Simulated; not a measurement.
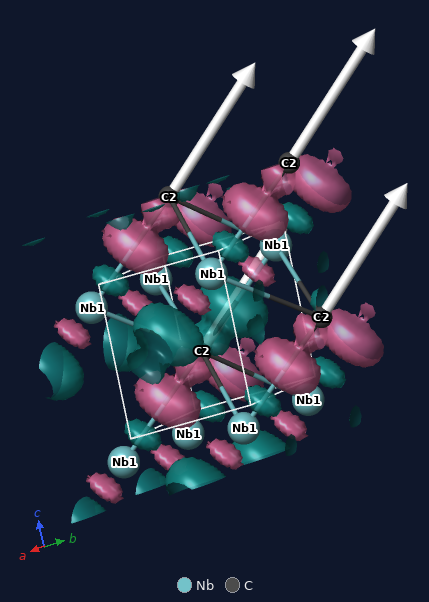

The picture shows: NbC. C2 was moved by 0.05 Å roughly along [−1 1 1] in the axes of the cell drawn (arrow, not to scale). Change of the density less the rigid motion of the neutral atom's own density: teal surfaces at +0.01 and pink ones at −0.01 e/Å³, in the cell of the calculation (origin moved) seen slightly off an axis.

Space group Fm-3m; the calculation finds a residual pressure of about 4 GPa at this fixed cell.

These are results of DFT PBE, scalar-relativistic, plane waves, PAW, not measurements.

In a PAW calculation such maps are meaningful between the atoms, not at the nuclei.

> Describe the electronic response.

About 0.04 e is rearranged in the cell. Outside the cores the largest gain, 0.02 e/Å³, lies 0.9 Å from a carbon nucleus and 1.2 Å from a niobium one, and the largest loss, 0.019 e/Å³, lies 1.0 Å from a carbon nucleus and 1.2 Å from a niobium one.

> What restoring force does the calculation give for this move?

The force on it changes by 0.53 eV/Å along the move, against it: a stiffness of about 11 eV/Å² for this sublattice shift.

Timing: of two timed runs behind this (inputs of 2 atoms), the shorter took 12 s of wall time and the longer 50 s, on one thread of Arm Neoverse V1. Launch command: `dft run input.yaml --threads 1 --pin off --max-ram 2560MiB --backend cpu --events-out ev --progress --plain --runs-dir out`. The hosts were shared, and the program was a development build.
